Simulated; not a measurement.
TaRu

Input

```
crystal:
  lattice:
    - [3.0075490204, 0.0, 0.0]
    - [0.0, 3.0075490204, 0.0]
    - [0.0, 0.0, 3.3510012646]
  atoms:
    - { symbol: Ta, position: [0.5, 0.5, 0.5] }
    - { symbol: Ru, position: [0.0, 0.0, 0.0] }
basis:
  ecutwfc: 420
kpoints:
  mp_grid: { grid: [14, 14, 12] }
hamiltonian:
  xc: lda
scf:
  occupations: { method: gaussian, width: 0.1 }
output:
  forces: true
  stress: true
  eigenvalues: true
  write_density: true
  write_potential: true
  elf: true
  volumetric_format: npy
relax:
  adjacent_minimum: "off"
  f_tol: 0.005
  max_steps: 80
  cell: { stress_tol: 0.05 }
```

Command:

```sh
dft run input.yaml --threads 1 --pin off --max-ram 3072MiB --backend cpu --events-out ev --progress --plain --runs-dir out
```

Below, planes, directions and counts refer to the conventional cell (a = 3.00 Å, b = 3.00 Å, c = 3.37 Å, α = 90.00°, β = 90.00°, γ = 90.00°).

The fields are those of the run's last geometry, not of the input's.

Space group P4/mmm; computed without spin polarisation.

Method: DFT LDA, scalar-relativistic, plane waves, PAW.

Predict the valence pseudo-density and electron localisation function between the atoms.

Ta–Ru (2.71 Å): the density is about 0.38 e/Å³ at the midpoint; the ELF is about 0.30 at the midpoint: no shared electron pair shows on this line.
Ta–Ta (3.00 Å): ρ is about 0.26 e/Å³ halfway; the ELF is about 0.30 at the midpoint.
Ru–Ru (3.00 Å): ρ is about 0.29 e/Å³ halfway; the ELF is about 0.35 at the midpoint.

Does the calculation make it a metal, or give it a gap?

It has no gap at the Fermi level in this calculation.

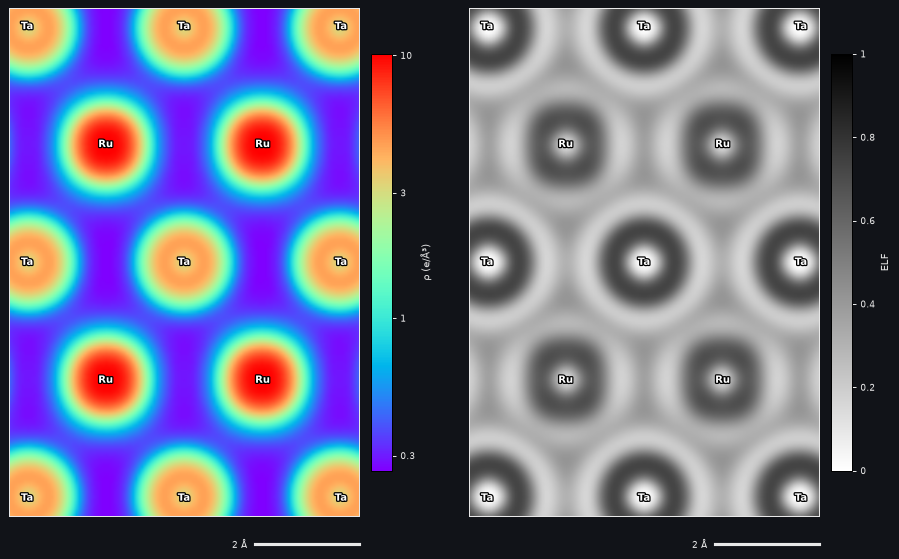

Computed valence pseudo-density and electron localisation function on the (011̄) plane of the conventional cell, in this order. 

Core electrons are frozen (PAW), and the valence fields are smoothed inside the atomic spheres.

Run time: a run of the LDA cell relaxation behind this (2 atoms in its input) took 27 s on one thread of Arm Neoverse V2, with a peak memory of 0.41 GiB. The host was shared, and the program was a development build.
